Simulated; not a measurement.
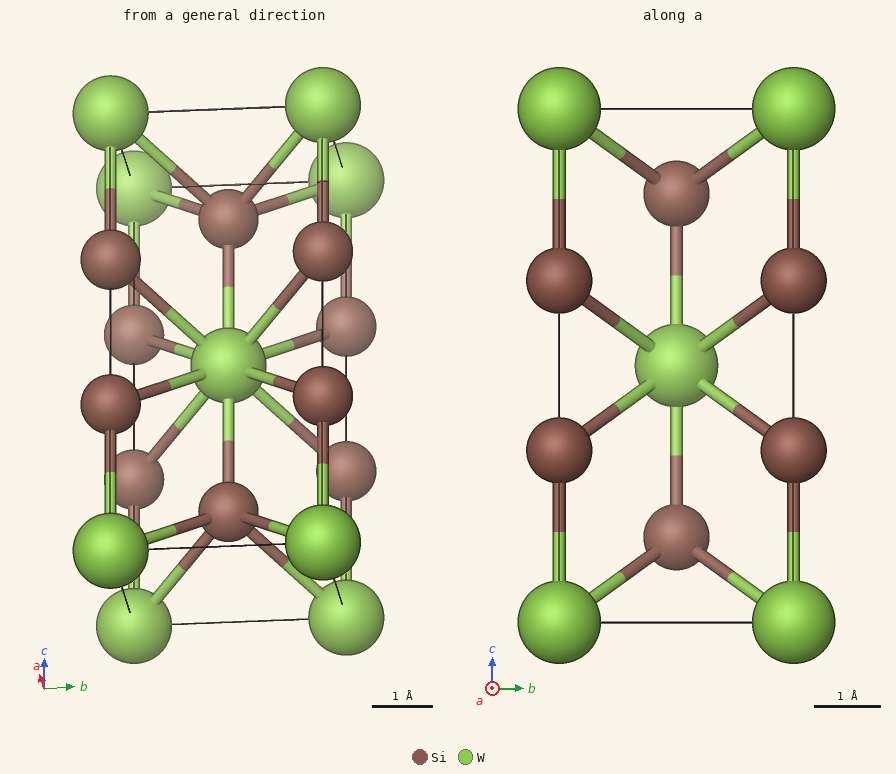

A ball-and-stick rendering, viewed from a general direction and along the a axis. The lines enclose the conventional unit cell; boundary atoms appear with their images.

The cell is given by a = 3.59 Å, b = 3.59 Å, c = 7.87 Å, α = 90.00°, β = 90.00°, γ = 90.00°.

Q: Read off the composition.

A: Si2W. The cell holds 4 Si, 2 W, counting shared atoms by their share.

Q: Determine the space group.

A: I4/mmm (No. 139), with Si on 4e and W on 2a.

Q: What extended units do the bonds make?

A: The bonds build a three-dimensional framework.

The initial geometry was a structure as deposited in the Crystallography Open Database. The cell was then strained or its atoms displaced on purpose. A calculation with the program used it as input.

At this level of theory the cell isn't at rest (stretched, at -26 GPa), so its distances can differ from those at equilibrium, the more so the softer the solid.

The PBE single point behind this (3 atoms in its input) took 17 s of wall time on one thread of Intel Xeon 6975P-C (Granite Rapids), with a peak memory of 0.73 GiB. The host was shared, so the time is rough. The program was a development build.
